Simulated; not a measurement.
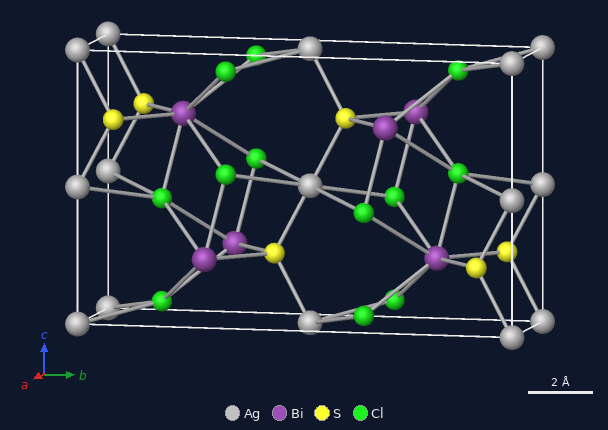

Drawn in the ball-and-stick manner and seen slightly off an axis. The lines enclose the conventional unit cell; boundary atoms appear with their images.

Lattice: a = 4.08 Å, b = 14.11 Å, c = 8.72 Å, α = 90.00°, β = 90.00°, γ = 90.00°.

The composition is AgBiSCl$_{2}$.

Which of the Bravais lattices applies?

Answer. Base-centred orthorhombic.

Which of the 230 space groups is it?

Answer. Cmcm (No. 63), with Ag on 4a, Bi on 4c, S on 4c and Cl on 8f.

The structure comes from a structure as deposited in the Crystallography Open Database. The geometry comes from a coarse first relaxation with DFT PBE, scalar-relativistic, plane waves, PAW.

The PBE cell relaxation behind this (10 atoms in its input) took 79 s on one thread of Arm Neoverse V2, with a peak memory of 0.61 GiB. The host was shared, so the time is rough. The program was a development build.
